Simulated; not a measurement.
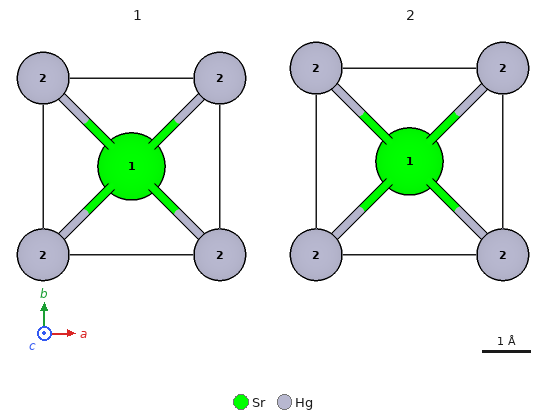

Two geometries of a crystal of SrHg (a generated structure, set up in Pm-3m) (coarse preliminary run), drawn at one scale. One is the start of a relaxation, the other its converged end. A ball-and-stick model of the cell of the calculation, seen along the c axis.

Computed with an electronic-structure code, DFT r2SCAN, scalar-relativistic, plane waves, PAW. Set-up: plane-wave cutoff 500 eV; k-point mesh 6 × 6 × 6; occupations gaussian; smearing width 0.1 eV; no spin polarisation; cell and atoms relaxed; force threshold 0.05 eV/Å; at most 60 steps.

Which of the two is the end point?

Structure 2 is the relaxed one. Case: Y → Sr on all its sites, cell and atoms relaxed. The energy falls by 111 meV per atom in 2 accepted moves (3 points after the start). All forces vanish by symmetry, so only the cell relaxes. Pressure: 8.46 GPa at the start and 0.31 GPa at the end. At 1 point the geometry stayed and the basis and grid were re-selected for the new cell (energy shift of 1.6 meV per atom at most each time). The atoms keep their places relative to the cell (all moves are under 0.005 Å). The drawn cell changes as follows: a = b = c 3.744 → 3.956 Å (+5.7 %); the volume changes by +18.0 %. Some distances before and after: Sr1–Hg2 3.243 → 3.426 Å. The space group stays Pm-3m (No. 221). The run took 12 s on 1 thread of Arm Neoverse V2 (shared host), peak memory 0.43 GiB.
